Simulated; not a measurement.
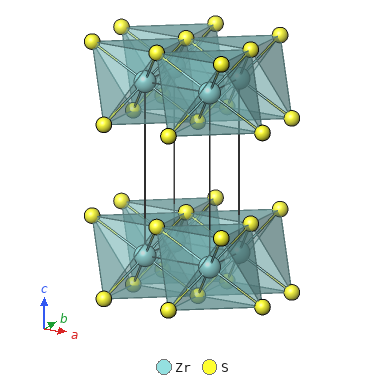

System: substitution (removed S, added Te) in ZrS₂. The picture shows the cell.

Starting cell:
```yaml
crystal:
  lattice:
    - [3.68520, 0.00000, 0.00000]
    - [-1.84260, 3.19150, 0.00000]
    - [0.00000, 0.00000, 6.75790]
  atoms:
    - { symbol: Zr, position: [0.00000, 0.00000, 0.00000] }
    - { symbol: S, position: [0.66667, 0.33333, 0.78570] }
    - { symbol: S, position: [0.33333, 0.66667, 0.21430] }
```

Computed with an electronic-structure code: charge states of a point defect in a periodic supercell, each relaxed, energies over the elements' standard states with the Fermi level at the host's valence band top, point-charge and potential alignment terms added, no band filling term, levels over that top; plane waves with PAW datasets; energies extrapolated to zero smearing. Level: PBE, allowed.

- host atoms in supercell: 48
- wave cutoff: 420 eV
- k mesh: 2×2×2
- occupations: Gaussian
- smearing width: 0.01 eV
- k shift: (0.5, 0.5, 0.5) (mesh steps)
- start displacement: 0 Å
- defect kind: substitution
- removed element: S
- added element: Te
- defect place: (0.6667, 0.3333, 0.7857) (fraction of the host cell vector)
- host gap: 1.135 eV
- static dielectric xx yy zz: (53.02, 53.02, 3.73)

Describe the result: the formation energy of each charge state against the Fermi level.

The stable charge changes at 0.13 eV (+1/0) above the valence band top. Of the charges run, the lowest is +1 at the valence band top, 0 at mid-gap and 0 at the conduction band bottom, 1.14 eV higher. With the Fermi level at mid-gap the formation energy is 1.1 eV against the elements' standard states.

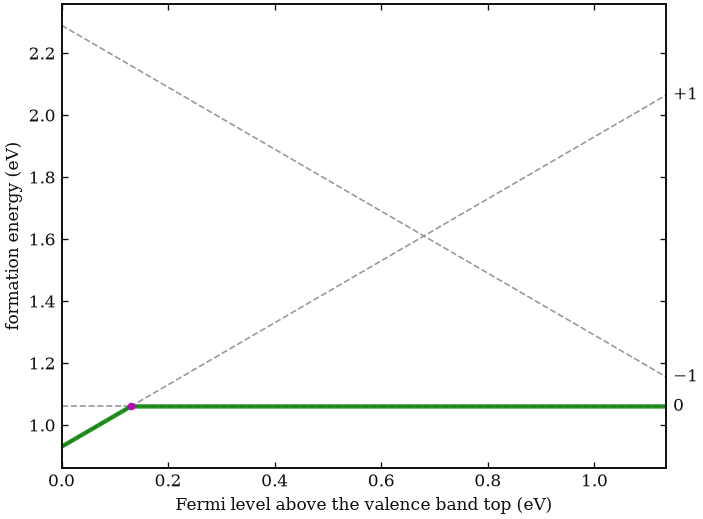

The thick line follows the lowest charge state; the axis spans the host's computed gap.

Caveats: a crossing between the sampled k points may be missed; bands overlap; charged cell in a neutralising background; coarse k mesh; fractional moment from partly filled bands; narrow smearing for a metal; potential alignment in doubt; small supercell; starting moments lost; symmetry that the supercell leaves at the site kept.

Wall-clock times with 48 atoms in the input, where recorded: PBE single point, 25 s on 4 threads of Intel Xeon Platinum 8375C (Ice Lake); PBE relaxation, 8.1 min on 4 threads of Arm Neoverse V1. Launch command: `dft run input.yaml --threads 4 --pin off --max-ram 6144MiB --backend cpu --events-out ev --progress --plain --runs-dir out`. The times give a sense of scale, and aren't a controlled comparison. The machines were shared, so the times are rough. The program was a development build.
